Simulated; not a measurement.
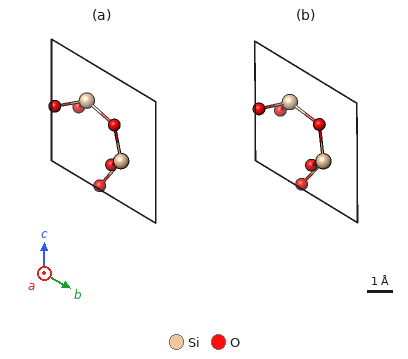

The structure of crystalline SiO₂ (set up in Ama2) before (left) and after (right) a relaxation, at one scale.

The picture is a ball-and-stick view of the cell of the calculation, seen along the a axis.

Case: relaxed at 2 GPa.

Level of theory: DFT r2SCAN, scalar-relativistic, plane waves, PAW. (plane-wave cutoff 500 eV; k-point mesh 4 × 6 × 6; occupations gaussian; smearing width 0.02 eV; target pressure 2 GPa; no spin polarisation; cell and atoms relaxed; force threshold 0.008 eV/Å; at most 50 steps)

Q: What changed between the two?

A: After 5 accepted moves (6 points after the start) the energy has risen by 3.3 meV per atom. With the target pressure of 2 GPa, the enthalpy E + pV changes by −6.1 meV per atom. Largest force component: 0.23 eV/Å at the start, 0.0014 eV/Å at the end. The pressure goes from 3.35 to 2.02 GPa. The SCF was repeated once at an unchanged geometry on a basis and grid sized afresh for the cell, which shifted the energy by 0.3 meV per atom at most. The largest moves relative to the cell, 0.13 Å, are those of O atoms. Largest moves by element: O 0.13 Å, Si 0.01 Å. The drawn cell changes as follows: a 8.238 → 8.145 Å (−1.1 %), b = c 5.020 → 4.936 Å (−1.7 %), α 121.0° → 121.6°; the volume changes by −5.1 %. Some distances before and after: O–Si 1.601 → 1.609 Å. Among the angles between lasting bonds that change: Si–O–Si 144.6° → 136.1°, Si–O–Si 146.8° → 139.0°, Si–O–Si 149.3° → 142.2°. The space group stays Ama2 (No. 40).

Timing: a run of the calculation behind this (12 atoms in its input) took 4.9 min of wall time on 2 threads of Intel Xeon Platinum 8175M (Skylake/Cascade Lake), with a peak memory of 0.97 GiB. Launch command: `dft run input.yaml --threads 2 --pin off --max-ram 5120MiB --backend cpu --events-out ev --progress --plain --runs-dir out`. The host was shared, so the time is rough. The program was a development build.
